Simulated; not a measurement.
Consider TaNi3.

```xyz
8
Lattice="3.5163 0.0000 0.0000 0.0000 3.5163 0.0000 0.0000 0.0000 7.2384" Properties=species:S:1:pos:R:3 pbc="T T T"
Ta    0.0000    0.0000    0.0000
Ta    1.7582    1.7582    3.6192
Ni    0.0000    1.7582    1.8096
Ni    1.7582    0.0000    5.4288
Ni    1.7582    0.0000    1.8096
Ni    0.0000    1.7582    5.4288
Ni    0.0000    0.0000    3.6192
Ni    1.7582    1.7582    0.0000
```

Space group I4/mmm; changed on purpose from its base cell (volume × 0.94, shape and atoms relaxed); computed pressure about 18 GPa in this cell; computed without spin polarisation.

Level of theory: DFT PBEsol, scalar-relativistic, plane waves, PAW.

**What will maps of the valence pseudo-density and electron localisation function show?**

Ta–Ni (2.49 Å): the density is about 0.41 e/Å³ at the midpoint; the ELF is about 0.20 at the midpoint; no shared electron pair shows on this line.

**Does the calculation make it a metal, or give it a gap?**

It has no gap at the Fermi level in this calculation.

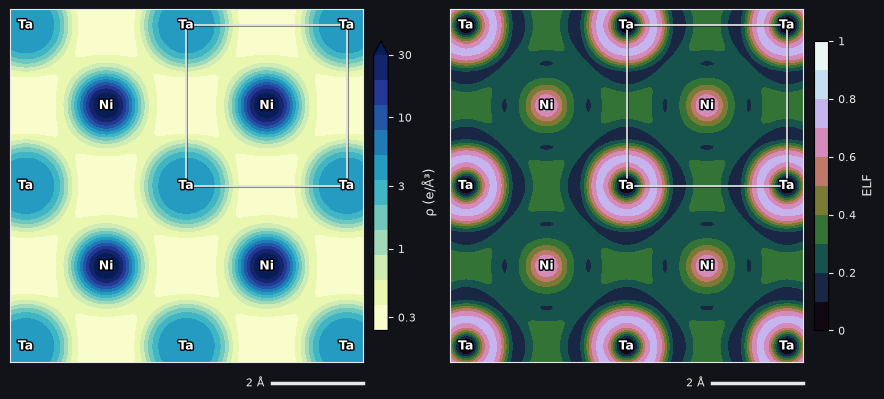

Computed valence pseudo-density and electron localisation function on the (001) plane of the conventional cell, in this order. 

Core electrons are frozen (PAW), and the valence fields are smoothed inside the atomic spheres.

A run of the PBEsol fixed-volume relaxation behind this (4 atoms in its input) took 2.3 min on one thread of Arm Neoverse V1, with a peak memory of 0.73 GiB. Launch command: `dft run input.yaml --threads 1 --pin off --max-ram 2560MiB --backend cpu --events-out ev --progress --plain --runs-dir out`. The host was shared, so the time is rough. The program was a development build.
